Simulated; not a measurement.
**Single-point calculation of MoSe2 (part 2 of 2)**

MoSe2 (3 atoms in the cell); DFT PBE+U, spin-orbit coupling, plane waves, PAW, Ueff = 2 eV on Mo atom 1 d; cutoff 420 eV, 7×7×7 k-mesh, Gaussian smearing of 0.05 eV. The structure derives from an entry of the Crystallography Open Database. It belongs to a series of runs on one base structure; here: from atoms, default search.

Geometry of the input (Å; fractional positions):
```
1.6460  0.9503  6.4640
-1.6460  0.9503  6.4640
0.0000  -1.9006  6.4640
Mo 0.6667  0.6667  0.6667
Se 0.2504  0.2504  0.2504
Se 0.4167  0.4167  0.4167
```

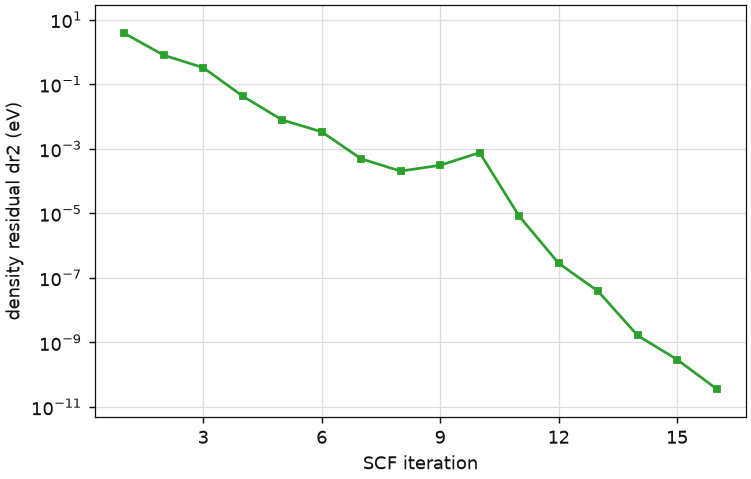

Convergence of the self-consistent field: density residual dr2 against the SCF iteration. The residual comes down, with one marked jump up, by a factor of about 2.5, at step 10.

```
SCF converged after 16 iterations
Magnetization: |M| = 0.0000 μB,  M = (+0.0000, -0.0000, +0.0000) μB
Absolute magnetization: 0.0000 μB (∫|m|, with the PAW one-centre terms)
  site 0: m = (-0.0000, +0.0000, +0.0000) μB, |m| = 0.0000 μB  (R = 1.03 Å)
  site 1: m = (-0.0000, +0.0000, -0.0000) μB, |m| = 0.0000 μB  (R = 1.03 Å)
  site 2: m = (+0.0000, -0.0000, +0.0000) μB, |m| = 0.0000 μB  (R = 1.03 Å)
Free energy (F): -15895.137314 eV
Harris-Foulkes:  -15895.137314 eV  (|F-HF|=5.82e-11)
Internal energy: -15895.137314 eV  (E = F + TS)
E sigma→0 (E₀):  -15895.137314 eV
Fermi energy:    12.940515 eV
--- Per-component energies (eV) ---
  E_band       = -817.886505
  E_kinetic    = 682.828206
  E_local      = -6097.486388  (includes V_loc(G=0)·N_el)
  E_nonlocal   = -1047.680266
  E_hartree    = 2889.914982
  E_xc         = -394.086802
  E_vxc        = -428.341125  (∫ρ·V_xc dr)
  E_hubbard    = 2.473266  (on-site DFT+U / exact-exchange correction)
  E_vhub       = -0.381336  (the Hubbard potential's part of the band-sum identity)
  E_paw        = -7025.919055  (= ΣΔE_a)
  E_vpaw       = 293.345711  (= ΣTr[D̂ρ^β])
  E_aug_tail   = -0.001140  (compensation charges beyond the density's cutoff)
  E_ewald      = -4905.180116
  E_smearing   = -0.000000  (= −TS)
  E_closure    = 0.000000  (closes the sum)
  Σ components = -15895.137314   (vs F -15895.137314, Δ=0.00e0)
--- Hubbard shell moments (per corrected site; Tr N, ν in electrons; μ in μ_B) ---
  shell 0: Tr N=5.3279  μ_S=(-0.0000, +0.0000, +0.0000)  μ_L=(-0.0000, +0.0000, +0.0000)  μ=(-0.0000, +0.0000, +0.0000)  ν=0.0348 along (+0.000, -0.000, +1.000)
--- Forces (eV/Å), atoms counted from 1 ---
  atom   1  Mo     0.00000000     0.00000000     0.11062145
  atom   2  Se     0.00000000     0.00000000    -1.11043903
  atom   3  Se     0.00000000    -0.00000000     0.99981654
  max |Σ_I F_I| component: 1.04e-6 eV/Å
--- Stress (GPa, compression-positive) ---
        5.905292      -0.000000       0.000000
        0.000000       5.905292      -0.000000
        0.000000      -0.000000      10.963676
  P = ⅓ Tr σ = 7.5914 GPa (75.914 kbar)
--- Band table (eV; the first three rows and the last of 63) ---
  k-point 0: bands = ["-48.7222", "-48.7222", "-35.9229", "-35.9229", "-35.9216", "-35.9216", "-35.8830", "-35.8830", "-35.8808", "-35.8808", "-35.0382", "-35.0382", "-35.0369", "-35.0369", "-35.0051", "-35.0051", "-35.0029", "-35.0029", "-34.9864", "-34.9864", "-34.9836", "-34.9836", "-24.5031", "-24.5031", "-22.0673", "-22.0673", "-21.9491", "-21.9491", "-2.5551", "-2.5551", "-1.0860", "-1.0860", "5.8284", "5.8284", "9.5227", "9.5227", "9.5533", "9.5533", "10.5466", "10.5466", "10.7711", "10.7711", "11.3477", "11.3477", "11.6072", "11.6072", "14.7537", "14.7537", "15.0182", "15.0182", "15.2412", "15.2412", "15.4378", "15.4378", "17.6671", "17.6671"]
  k-point 1: bands = ["-48.7175", "-48.7175", "-35.9226", "-35.9226", "-35.9213", "-35.9213", "-35.8831", "-35.8829", "-35.8809", "-35.8806", "-35.0377", "-35.0377", "-35.0365", "-35.0365", "-35.0052", "-35.0052", "-35.0030", "-35.0030", "-34.9864", "-34.9861", "-34.9835", "-34.9833", "-24.5171", "-24.5170", "-22.0734", "-22.0731", "-21.9824", "-21.9824", "-2.2700", "-2.2698", "-0.9664", "-0.9661", "6.1706", "6.1716", "8.9114", "8.9120", "9.7221", "9.7268", "9.8459", "9.8477", "10.2485", "10.2486", "11.2908", "11.2915", "11.7619", "11.7733", "14.2597", "14.2611", "14.6414", "14.6469", "14.9428", "14.9523", "15.2960", "15.3062", "18.9292", "18.9300"]
  k-point 2: bands = ["-48.7071", "-48.7071", "-35.9219", "-35.9219", "-35.9206", "-35.9206", "-35.8831", "-35.8827", "-35.8807", "-35.8804", "-35.0367", "-35.0366", "-35.0355", "-35.0354", "-35.0053", "-35.0053", "-35.0032", "-35.0032", "-34.9860", "-34.9857", "-34.9831", "-34.9827", "-24.5499", "-24.5496", "-22.1129", "-22.1125", "-22.0276", "-22.0274", "-1.5387", "-1.5383", "-0.6638", "-0.6625", "6.7079", "6.7170", "7.8785", "7.8908", "8.4026", "8.4369", "9.5065", "9.5085", "10.5064", "10.5166", "10.8956", "10.8993", "11.0218", "11.0355", "13.6701", "13.6887", "14.2623", "14.2646", "15.3942", "15.3971", "15.8356", "15.8363", "19.4150", "19.4250"]
  k-point 62: bands = ["-48.7175", "-48.7175", "-35.9226", "-35.9226", "-35.9213", "-35.9213", "-35.8831", "-35.8828", "-35.8809", "-35.8806", "-35.0377", "-35.0377", "-35.0365", "-35.0365", "-35.0052", "-35.0052", "-35.0029", "-35.0029", "-34.9863", "-34.9860", "-34.9836", "-34.9834", "-24.5171", "-24.5170", "-22.0735", "-22.0731", "-21.9824", "-21.9824", "-2.0542", "-2.0539", "-1.2917", "-1.2917", "7.1053", "7.1063", "8.7544", "8.7731", "8.9108", "8.9290", "9.8117", "9.8139", "10.2549", "10.2600", "10.7445", "10.7449", "11.9516", "11.9535", "14.4272", "14.4373", "14.7011", "14.7057", "14.8129", "14.8312", "15.4270", "15.4390", "19.2983", "19.2999"]
Occupation matrices written to [file]
--- Löwdin populations: 3 sites ---
  site symbol       q [e]
     0     Mo     13.8008
     1     Se     16.0166
     2     Se     16.0141
  spilling = 0.003662 (of n_electrons = 46.000000)
--- Occupation matrices: 1 shell (run DFT+U table (all-electron-ortho-atomic); ε = 2.17e-4) ---
  Mo0 d_4D: site group C3v (3m)
  Mo0 d_4D spinor Tr n = 5.3279  λ = 0.488 0.488 0.497 0.497 0.526 0.526 0.557 0.557 0.596 0.596  [2× xz 0.49 E3/2(1.00) | 2× xz 0.49 E1/2(1.00) | 2× x2-y2 0.50 E1/2(1.00) | 2× x2-y2 0.49 E3/2(1.00) | 2× z2 0.98 E1/2(1.00)]
  Tr n, λ and their labels are of the run-group-symmetrised matrices; stabiliser: 12 of 12 elements of G0×{1,Θ} (closed), max defect 1.3e-6 at τ = 4.6e-5
```

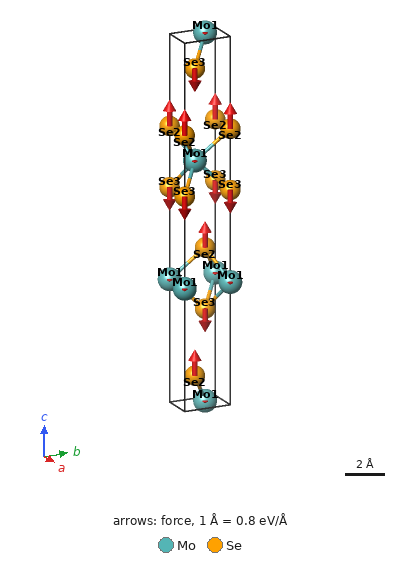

Forces on the atoms as red arrows (ball-and-stick view of the cell 3 times as large as that of the calculation, set on its symmetry axes, seen slightly off an axis; atoms are numbered from 1 in the order of the input). The largest act on Se2 (1.11 eV/Å); Se3 (1.00 eV/Å). The geometry is not a stationary point of this energy.

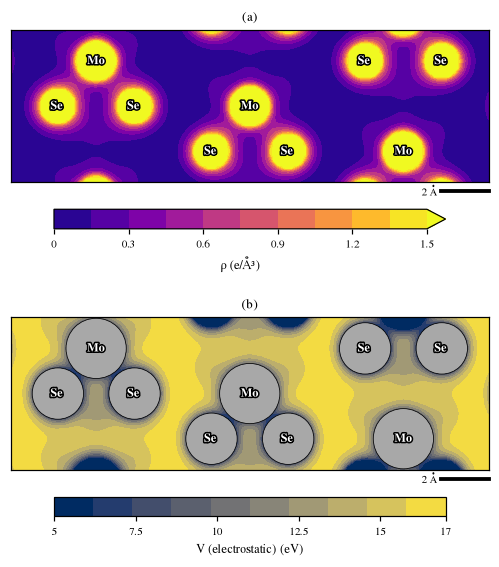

(a) valence pseudo-density; (b) electrostatic potential (local pseudopotential plus Hartree) felt by an electron on the (110) plane of the conventional cell. Grey discs, where drawn, cover atomic cores. Mo–Se (2.49 Å): the density is about 0.57 e/Å³ at the midpoint. Away from the nuclei the density in this plane falls to 0.01 e/Å³ at its lowest. Outside the cores the potential energy rises away from the atoms and is highest about 2.4 Å from the nearest atoms; outside the discs it spans about 12 eV, and its zero is arbitrary. The plotted fields are those of the smooth pseudo-waves, so they aren't physical inside the PAW spheres.

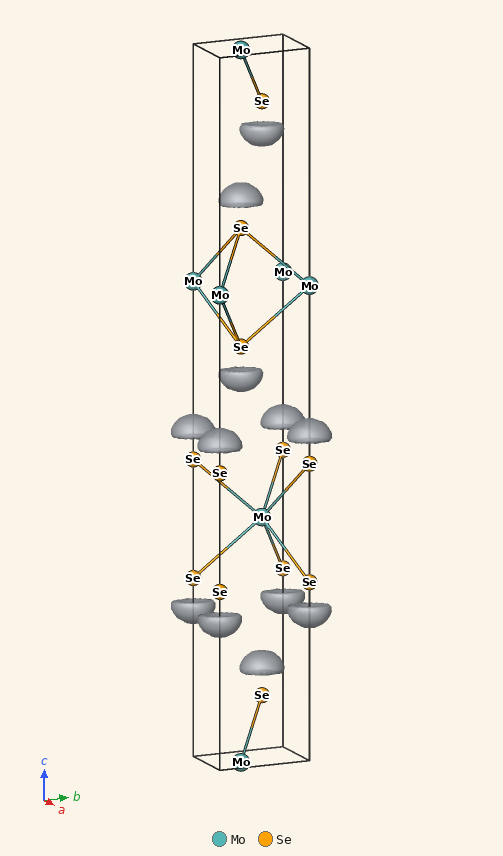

Isosurface of the electron localisation function at 0.85 (grey), seen at an oblique angle. Core shells and regions of very low density are left out. Sticks mark near contacts. The outline is the cell set on symmetry axes. Values along some short contacts: Mo–Se (2.49 Å): the ELF is about 0.50 at the midpoint.

Time and hardware: the run behind this (3 atoms in its input) took 58 s on 4 threads of Arm Neoverse V1, with a peak memory of 1 GiB. Launch command: `dft run input.yaml --threads 4 --pin off --max-ram 6144MiB --backend cpu --events-out ev --progress --plain --runs-dir out`. The host was shared with other jobs. The program was a development build.
